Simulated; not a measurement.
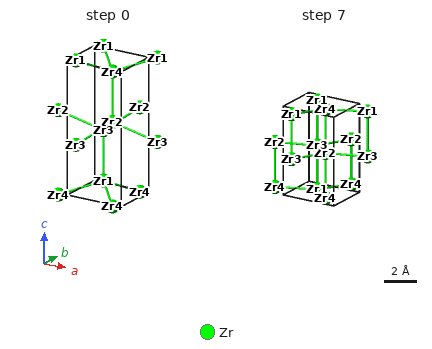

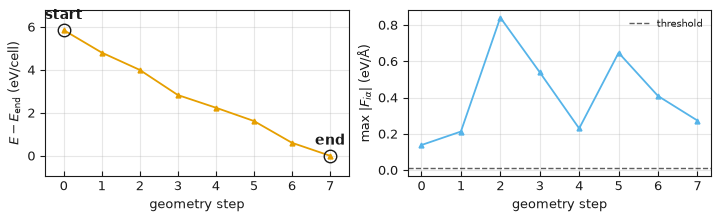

First and last geometry of a relaxation of a crystal of Zr (a generated structure, set up in P6_3/mmc), with the history of the run. The picture is a ball-and-stick view of the cell of the calculation, seen slightly off an axis.

Case: Si → Zr on all its sites, cell and atoms relaxed.

Computed with DFT r2SCAN, scalar-relativistic, plane waves, PAW.

The input:
```yaml
crystal:
  lattice:
    - [5.2168456088, 0.0, 0.0]
    - [-2.6084228045, 4.5179208249, 0.0]
    - [0.0, 0.0, 8.6338952371]
  atoms:
    - { symbol: Zr, position: [0.3333333333, 0.6666666667, 0.0630908783] }
    - { symbol: Zr, position: [0.6666666667, 0.3333333333, 0.5630908783] }
    - { symbol: Zr, position: [0.3333333333, 0.6666666667, 0.4369091217] }
    - { symbol: Zr, position: [0.6666666667, 0.3333333333, 0.9369091217] }
basis:
  ecutwfc: 500
kpoints:
  mp_grid: { grid: [12, 12, 6] }
hamiltonian:
  xc: r2scan
scf:
  occupations: { method: gaussian, width: 0.1 }
output:
  forces: true
  stress: true
  eigenvalues: true
relax:
  adjacent_minimum: "off"
  f_tol: 0.01
  max_steps: 60
  cell: { stress_tol: 0.1 }
```

Launched with:
```bash
dft run input.yaml --threads 1 --pin off --max-ram 2560MiB --backend cpu --events-out ev --progress --plain --runs-dir out
```

> Did the run converge, and what did it change?

The run was cut off at its time limit before the relaxation converged, so the last structure is only a point on the way. Over 7 geometry steps the energy falls by 5.850 eV per cell of the calculation. The largest force component goes from 0.14 to 0.27 eV/Å. The pressure goes from −6.04 to 2.00 GPa. The largest moves relative to the cell, 0.34 Å, are those of Zr1, Zr2, Zr3 and Zr4. Zr2 goes along −c. The drawn cell changes as follows: a = b 5.217 → 4.879 Å (−6.5 %), c 8.634 → 5.682 Å (−34.2 %); the volume changes by −42.4 %. Among the contacts that change: Zr1–Zr3 5.406 → 2.881 Å, Zr1–Zr3 (another image) 3.228 → 2.801 Å, Zr1–Zr4 3.203 → 2.817 Å. New near contacts form, among them: Zr1–Zr3 (5.41 → 2.88 Å), Zr2–Zr4 (5.41 → 2.88 Å). Bond angles that change, for instance: Zr3–Zr1–Zr4 109.9° → 90.8°, Zr4–Zr1–Zr4 109.1° → 120.0°. The space group stays P6_3/mmc (No. 194). Cost: 18 min on 1 thread of Intel(R) Xeon(R) Processor @ 2.50GHz (Skylake/Cascade Lake), on a shared host, peak memory 1.2 GiB.

```csv
step,"E − E(0), meV/atom","largest force component, eV/Å","pressure, GPa","volume, Å³/atom"
0,0.00,0.1382,-6.04,50.874
1,-261.68,0.2125,-5.62,43.837
2,-463.47,0.8410,-4.88,38.652
3,-755.68,0.5394,-4.36,34.902
4,-903.28,0.2297,-3.17,32.652
5,-1058.22,0.6468,-2.21,31.077
6,-1311.75,0.4086,-0.36,30.247
7,-1462.53,0.2731,2.00,29.286
```
